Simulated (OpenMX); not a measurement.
# A series of single points on C

System: C (2 atoms in the cell).
Method: Kohn-Sham DFT of a periodic cell, PBE, OpenMX 2013 PBE set, no spin polarisation (OpenMX 3.8.5).

The 7 runs differ only in the geometry, by an even scaling of the cell at fixed fractional positions. The structure derives from an entry of the Crystallography Open Database.

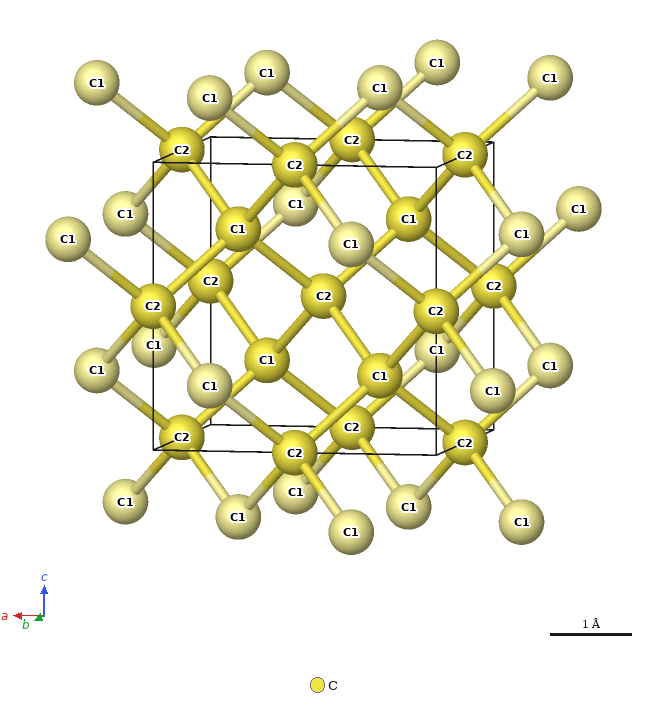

Figure 1. The structure of run 4 (ball-and-stick view of the cell 4 times as large as that of the calculation, set on its symmetry axes, seen at an oblique angle; neighbours outside the cell are drawn fainter; atoms are numbered from 1 in the order of the input). An atom can appear more than once, as a periodic image.

**Input of run 4**
```
System.CurrrentDirectory             ./
System.Name                          C
DATA.PATH                            ./DFT_DATA13
level.of.stdout                      1
level.of.fileout                     0
Species.Number                       1
<Definition.of.Atomic.Species
  C   C6.0-s2p2d1            C_PBE13
Definition.of.Atomic.Species>

Atoms.Number                         2
Atoms.SpeciesAndCoordinates.Unit     FRAC
<Atoms.SpeciesAndCoordinates
    1  C     0.7500000000    0.7500000000    0.7500000000   2.000  2.000
    2  C     0.5000000000    0.5000000000    0.5000000000   2.000  2.000
Atoms.SpeciesAndCoordinates>

Atoms.UnitVectors.Unit               Ang
<Atoms.UnitVectors
     0.0000000000    1.7833700000    1.7833700000
     1.7833700000    0.0000000000    1.7833700000
     1.7833700000    1.7833700000    0.0000000000
Atoms.UnitVectors>

scf.XcType                           GGA-PBE
scf.SpinPolarization                 off
scf.ElectronicTemperature            580.226
scf.energycutoff                     300.0
scf.maxIter                          100
scf.EigenvalueSolver                 band
scf.Kgrid                            13 13 13
scf.Mixing.Type                      rmm-diisk
scf.Init.Mixing.Weight               0.05
scf.Min.Mixing.Weight                0.001
scf.Max.Mixing.Weight                0.3
scf.Mixing.History                   25
scf.Mixing.StartPulay                8
scf.criterion                        1.0e-8
MD.Type                              nomd
```

Command:
```bash
openmx C.dat -nt 1 > C.std
```

Run 6 has the same physical settings and fractional positions; its lattice vectors (Å) are:
```
   0.000000    1.806838    1.806838
   1.806838    0.000000    1.806838
   1.806838    1.806838    0.000000
```

**Results, with one run withheld**

```tsv
run	volume per atom (Å³)	free energy per atom, from the lowest run given (meV)	gap on the mesh (eV)
1	5.332	34.99	4.45
2	5.445	16.04	4.40
3	5.558	4.57	4.35
4	5.672	0.00	4.31
5	5.785	1.70	4.26
6	5.899	?	?
7	6.012	21.75	4.18
```

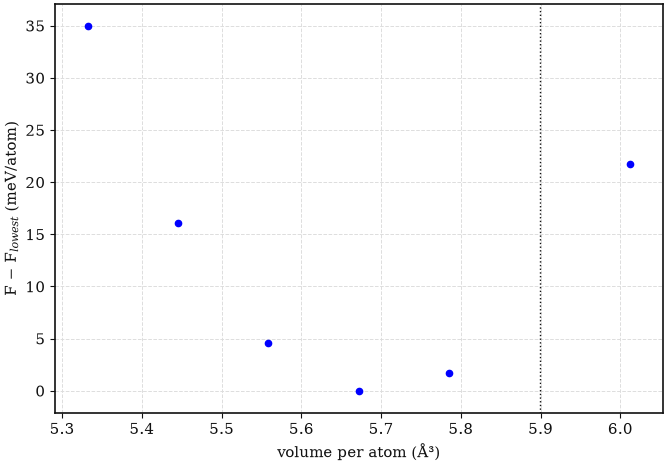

Figure 2. Free energy per atom of the runs given; the dotted line marks run 6.

Estimate the energy of run 6 from the others.

A cubic polynomial in V^(−2/3) (the Birch–Murnaghan form), fitted to the 6 runs given, misses them by at most 0.02 meV per atom. With x = V^(−2/3) − 0.31611 Å⁻², it reads F = 1.0312 + 913.07 x + 1.7687e+05 x² − 74496 x³ (meV per atom). At run 6 it gives 9.16 meV per atom, and the run itself gives 9.14. The fit has its minimum at 5.696 Å³ per atom, where V d²F/dV² gives 436 GPa: the bulk modulus at this level, since symmetry fixes the shape and the positions. The gap on the mesh goes, without turning, from 4.45 eV in run 1 to 4.18 eV in run 7; run 6 has 4.22 eV. These are gaps of this functional on this mesh, which can miss the band edges; they aren't the measured gap.

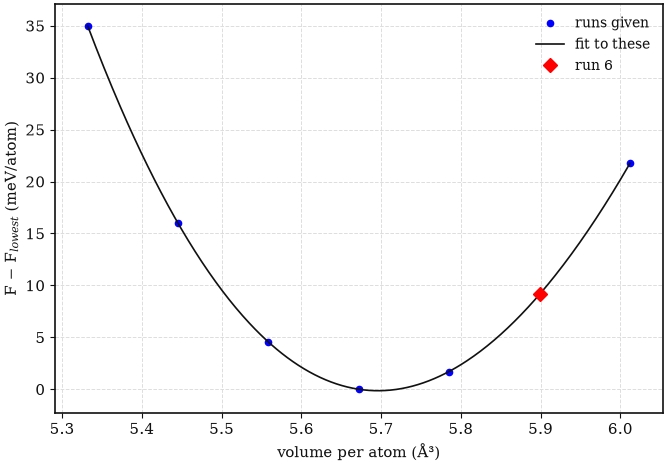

Figure 3. The fit and the withheld run.

**Some lines of the output (run 6)**
```
[...]
  Cell_Volume =     79.613040831738 (Bohr^3)
        Total energy (Hartree) at MD = 1
   kloop=0
   kloop=1
   kloop=1098
```

Notes: With a small basis of atomic orbitals these values can differ much from converged plane-wave results.

Run times: 7 timed runs behind this (PBE single point; inputs of 2 atoms) took 96 s to 1.8 min of wall time each (median 1.7 min), on one thread of Intel Xeon 6975P-C (Granite Rapids). The hosts were shared with other jobs, which can slow a run.
